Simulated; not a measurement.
Input file:

```
crystal:
  lattice:
    - [2.938, 0.0, 0.0]
    - [-1.469, 2.5443826363, 0.0]
    - [0.0, 0.0, 2.883]
  atoms:
    - { symbol: Ta, position: [0.0, 0.0, 0.5] }
    - { symbol: "N", position: [0.6666666667, 0.3333333333, 0.0] }
hamiltonian:
  xc: { exchange: pbe, correlation: pbe, exx: { coeff: 0.2, omega: 0.2 } }
  pseudopotentials: { kind: paw }
kpoints:
  mp_grid: { grid: [5, 5, 5] }
scf:
  occupations: { method: fermi_dirac, width: 0.05 }
output:
  forces: true
  stress: true
  eigenvalues: true
  write_density: true
  write_potential: true
  elf: true
  volumetric_format: npy
```

Launched as:

```sh
dft run input.yaml --threads 2 --pin off --max-ram 5632MiB --backend cpu --events-out ev --progress --plain --runs-dir out
```

Below, planes, directions and counts refer to the conventional cell (a = 2.94 Å, b = 2.94 Å, c = 2.88 Å, α = 90.00°, β = 90.00°, γ = 120.00°).

Space group P-6m2; computed pressure about −2 GPa in this cell.

Theory: Kohn-Sham DFT of a periodic cell, HSE06 form with a typed share of exact exchange, built-in PAW.

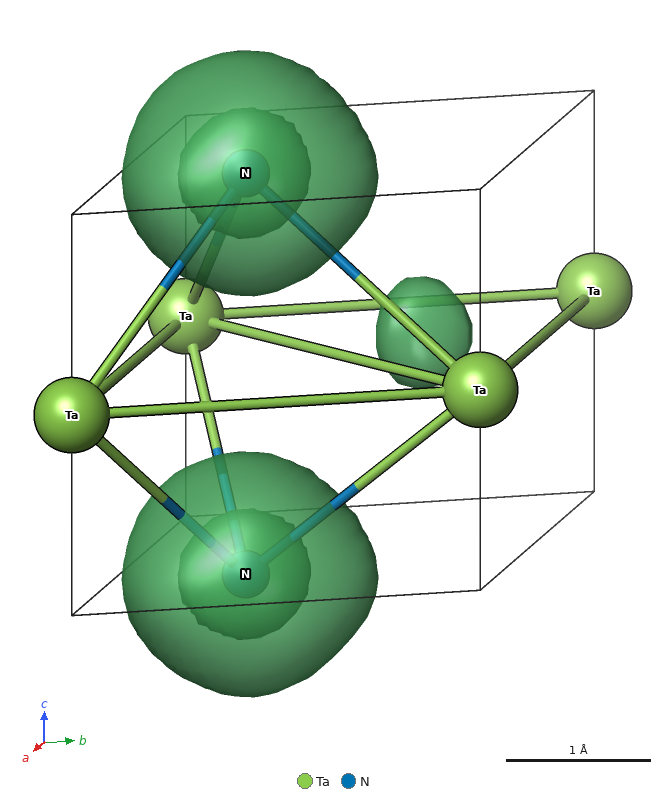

TaN. Isosurface of the ELF at 0.7 (green), seen slightly off an axis. Only the valence region is drawn (cores and ρ < 0.01 e/Å³ removed). Sticks mark near contacts.

Core electrons are frozen (PAW), and the valence fields are smoothed inside the atomic spheres.

Question: Identify the bonds, lone pairs and shells in this picture.

Answer: At this value the surface marks out one region wrapped around N (its valence shell) and one pocket between the atoms, centred on no nucleus (multi-centre or interstitial), counted in one cell of 2 atoms. Any copies at cell faces, edges or corners count once. Along the contacts the grid gives the following. Ta–N (2.23 Å): the ELF peaks at about 0.80 in the valence shell of N, 0.7 Å from its nucleus, and is about 0.20 at the midpoint: no localised pair shows between them. Ta–Ta (2.88 Å): the ELF is about 0.25 at the midpoint: no localised pair shows between them.

Question: Does the calculation give a band gap?

Answer: It has no gap at the Fermi level in this calculation; for some compounds with open d or f shells that is a failure of the functional, or of the magnetic order tried, and not a property.

A run of the calculation behind this (2 atoms in its input) took 17 s (wall time) on 2 threads of Intel Xeon at 2.7 GHz, with a peak memory of 0.63 GiB. The host was shared, so the time is rough. The program was a development build.
